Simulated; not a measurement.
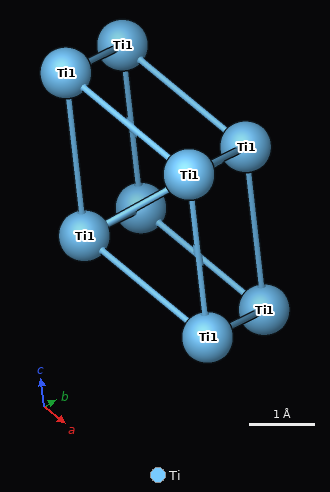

**Figure 1.** The input geometry of run A (ball-and-stick view of the cell of the calculation, seen slightly off an axis; atoms are numbered from 1 in the order of the input).

**Ti: a failed or faulty run and its cure**

System: Ti (1 atom in the cell).
Method of run A: DFT, b3-lyp, plane waves, PAW.

The structure derives from an entry of the Crystallography Open Database. Text and figures count atoms from 1; the logs count them from 0 in places.

**The input, run A**
```yaml
crystal:
  lattice:
    - [-1.665615, 1.665615, 1.641]
    - [1.665615, -1.665615, 1.641]
    - [1.665615, 1.665615, -1.641]
  atoms:
    - { symbol: Ti, position: [0.0, 0.0, 0.0] }
basis:
  ecutwfc: 420
kpoints:
  mp_grid: { grid: [20, 20, 20] }
hamiltonian:
  xc: b3-lyp
scf:
  occupations: { method: gaussian, width: 0.15 }
  max_iter: 50
output:
  forces: true
  eigenvalues: true
  stress: true
```

Command:
```bash
dft run input.yaml --threads 1 --pin off --max-ram 2560MiB --backend cpu --events-out ev --progress --plain --runs-dir out
```

Hardware: 1 thread of Intel Xeon (Sapphire Rapids), 192 GiB of memory available, shared host.

**Output (run A)**
```
Error: YAML parse error: error: line 13 column 7: hamiltonian.xc: unknown variant `b3-lyp`, expected one of `lda`, `lda-pw`, `pw92`, `pbe`, `pbesol`, `rpbe`, `revpbe`, `blyp`, `pbe0`, `revpbe0`, `b3lyp`, `b3lyp5`, `hse06`, `wpbeh`, `hiss`, `lc_wpbe`, `cam_b3lyp`, `hf`, `r2scan`, `r2scanh`, `r2scan0`, `r2scan50`
  --> <input>:13:7
   |
11 |   mp_grid: { grid: [20, 20, 20] }
12 | hamiltonian:
13 |   xc: b3-lyp
   |       ^ hamiltonian.xc: unknown variant `b3-lyp`, expected one of `lda`, `lda-pw`, `pw92`, `pbe`, `pbesol`, `rpbe`, `revpbe`, `blyp`, `pbe0`, `revpbe0`, `b3lyp`, `b3lyp5`, `hse06`, `wpbeh`, `hiss`, `lc_wpbe`, `cam_b3lyp`, `hf`, `r2scan`, `r2scanh`, `r2scan0`, `r2scan50`
14 | scf:
15 |   occupations: { method: gaussian, width: 0.15 }
   |
```

> What should be changed in this input?

This input holds a deliberate fault: an unknown functional (`hamiltonian.xc`). The program refused the input: “YAML parse error: error: line 13 column 7: hamiltonian.xc: unknown variant `b3-lyp`, expected one of `lda`, `lda-pw`, `pw92`, `pbe`, `pbesol`, `rpbe`, `revpbe`, `blyp`, `pbe0`, `revpbe0`, `b3lyp`, `b3lyp5`, `hse06`, `wpbeh`, `hiss`, `lc_wpbe`, `cam_b3lyp`, `hf`, `r2scan`, `r2scanh`, `r2scan0`, `r2scan50` …”

A run of the same system that converges differs from this input as follows (lines with − go, lines with + come):
```diff
-  xc: b3-lyp
+  xc: lda
-  max_iter: 50
```

**Output, shortened to warnings, some set-up lines, iterations and results (run B)**
```
Basis set: ecut = 420 eV, 369 PW (Γ)
Symmetry: 16 space group operations
k-points: 641 of 8000
Initial density: superposition of atomic densities (neutral atoms: chi_scale 0, normalization atom), corrected by the library's trained network
[...]
SCF iter   1: F=—  HF=-2450.118370 eV  |F-HF|=—  |Δ(HF+E_count)|=         —  Δρ=5.47e-3  dr2=3.60e-3  ethr=1.77e-3  ⟨swp⟩=4.6  Hψ=34575  notcnv=0
SCF iter   2: F=—  HF=-2450.117759 eV  |F-HF|=—  |Δ(HF+E_count)|=   6.11e-4  Δρ=2.84e-3  dr2=6.80e-4  ethr=3.00e-5  ⟨swp⟩=1.0  Hψ=11538  notcnv=0
SCF iter   3: F=—  HF=-2450.117787 eV  |F-HF|=—  |Δ(HF+E_count)|=   2.77e-5  Δρ=1.12e-3  dr2=2.50e-4  ethr=5.67e-6  ⟨swp⟩=2.4  Hψ=10020  notcnv=0
SCF iter   4: F=—  HF=-2450.117709 eV  |F-HF|=—  |Δ(HF+E_count)|=   7.78e-5  Δρ=1.06e-4  dr2=5.44e-7  ethr=2.08e-6  ⟨swp⟩=2.7  Hψ=10286  notcnv=0
SCF iter   5: F=—  HF=-2450.117709 eV  |F-HF|=—  |Δ(HF+E_count)|=   3.81e-7  Δρ=1.75e-5  dr2=6.20e-8  ethr=4.54e-9  ⟨swp⟩=2.6  Hψ=10321  notcnv=0
SCF iter   6: F=-2450.117709 eV  HF=-2450.117709 eV  |F-HF|=3.18e-12  |Δ(HF+E_count)|=   1.87e-8  Δρ=3.55e-7  dr2=5.54e-12  ethr=5.17e-10  ⟨swp⟩=2.1  Hψ=20899  notcnv=0
SCF 1 converged in 6 iterations: F = -2450.117709 eV  dr2 = 5.54e-12
SCF converged after 6 iterations
Free energy (F): -2450.117709 eV
Harris-Foulkes:  -2450.117709 eV  (|F-HF|=3.18e-12)
Internal energy: -2450.089614 eV  (E = F + TS)
E sigma→0 (E₀):  -2450.103662 eV
Entropy (-TS):   -0.028095 eV (-28.095 meV/atom)
Fermi energy:    12.097359 eV
--- Per-component energies (eV) ---
  E_band       = -166.855616
  E_kinetic    = 271.138391
  E_local      = -843.429974  (includes V_loc(G=0)·N_el)
  E_nonlocal   = 12.335063
  E_hartree    = 342.713024
  E_xc         = -95.953707
  E_vxc        = -120.714478  (∫ρ·V_xc dr)
  E_paw        = -998.954342  (= ΣΔE_a)
  E_vpaw       = -171.610765  (= ΣTr[D̂ρ^β])
  E_aug_tail   = 0.000098  (compensation charges beyond the density's cutoff)
  E_ewald      = -1138.264118
  E_core_change = 0.325950  (= ΣΔE_core)
  E_smearing   = -0.028095  (= −TS)
  E_closure    = -0.000000  (closes the sum)
  Σ components = -2450.117709   (vs F -2450.117709, Δ=0.00e0)
--- Forces (eV/Å), atoms counted from 1 ---
  atom   1  Ti     0.00000000    -0.00000000     0.00000000
  max |Σ_I F_I| component: 2.47e-32 eV/Å
--- Stress (GPa, compression-positive) ---
      -12.943076      -0.000000       0.000000
       -0.000000     -12.943076       0.000000
       -0.000000       0.000000     -13.331460
  P = ⅓ Tr σ = -13.0725 GPa (-130.725 kbar)
```

**The two runs side by side**

| quantity | run A | run B |
| --- | --- | --- |
| outcome | refused | converged |
| free energy per atom (eV) | – | −2450.1177 |
| gap on the mesh (eV) | – | 0.00 |
| pressure (GPa) | – | −13.07 |
| volume per atom (Å³) | – | 18.21 |
| largest force (eV/Å) | – | 0.000 |
| SCF iterations | – | 6 |
| irreducible k-points | – | 641 |
| plane waves at Γ | – | 369 |

Notes on run B: The cell is under a tension of 13.1 GPa at this level, so it is not at its volume of zero pressure.
